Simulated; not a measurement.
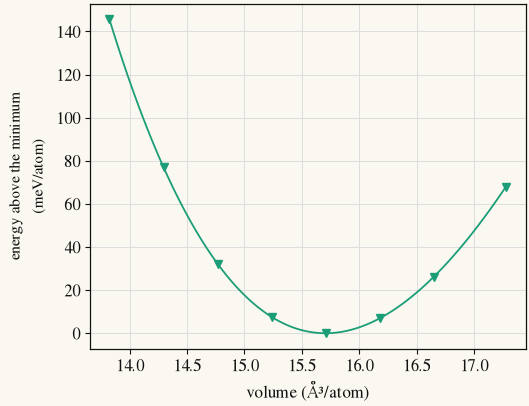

Plotted: energy above the minimum against volume.

Computed with an electronic-structure code: third-order Birch-Murnaghan fit to density functional energies at scaled volumes of the given relaxed cell, shape and atoms relaxed at each volume (as far as symmetry leaves them free); energies count from the fitted minimum; plane waves with PAW datasets, Γ-centred k mesh. Level: r2SCAN, no spin polarisation.

Question: For which of these solids was it computed?
A. YPb₃, Pm-3m (No. 221)
B. MgTl, Pm-3m (No. 221)
C. TiPd, Pm-3m (No. 221)

Answer: C, TiPd: energy above the minimum from 0.0 meV/atom to 145.6 meV/atom, V0 15.71 Å³/atom, B0 164 GPa. The others give: MgTl, energy above the minimum from 0.0 meV/atom to 55.0 meV/atom, V0 24.05 Å³/atom, B0 39.1 GPa; YPb₃, energy above the minimum from 0.0 meV/atom to 88.5 meV/atom, V0 28.7 Å³/atom, B0 54.7 GPa.

Time and hardware: 24 of the runs behind this (inputs of 2 to 4 atoms) took 6.5 s to 2.3 min of wall time each (median 15 s), on one thread of various Arm Neoverse and Intel Xeon processors. The hosts were shared with other jobs. The program was a development build.
